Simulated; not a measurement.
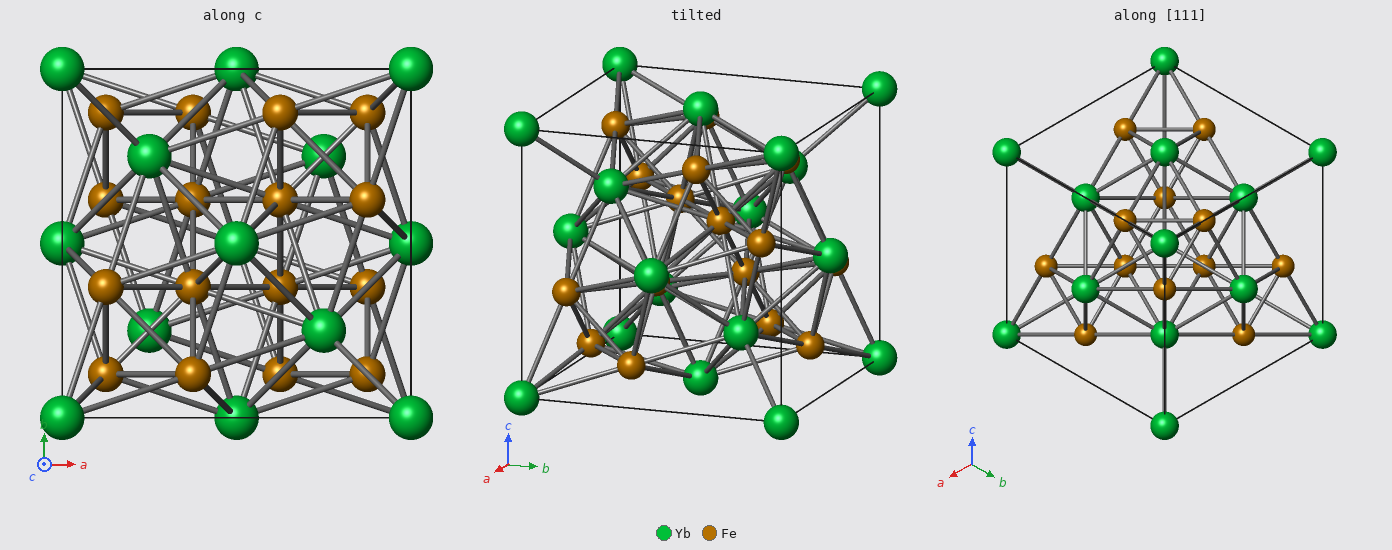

The crystal in a ball-and-stick representation, seen along the c axis, slightly off an axis and along [111]. Atoms at the boundary of the conventional unit cell (the box) are drawn once for each face, edge or corner they touch.

> Formula?

YbFe₂. The cell holds 8 Yb, 16 Fe, counting shared atoms by their share.

> Identify the Bravais lattice.

Face-centred cubic.

> Identify the space group.

Fd-3m (No. 227), with Yb on 8a and Fe on 16d.

> Give the prototype.

Cubic Laves phase (C15, MgCu₂ type).

> What lies around Fe?

Each Fe has six Yb and six Fe.

> Describe the connectivity.

The bonds build a three-dimensional framework.

The picture shows a structure as deposited in the Crystallography Open Database, scaled to 99.3 % of the listed volume; the geometry isn't optimised. It went into a calculation with the program.

Timing: the run behind this (6 atoms in its input) took 90 s on one thread (processor not recorded). The program was a development build.
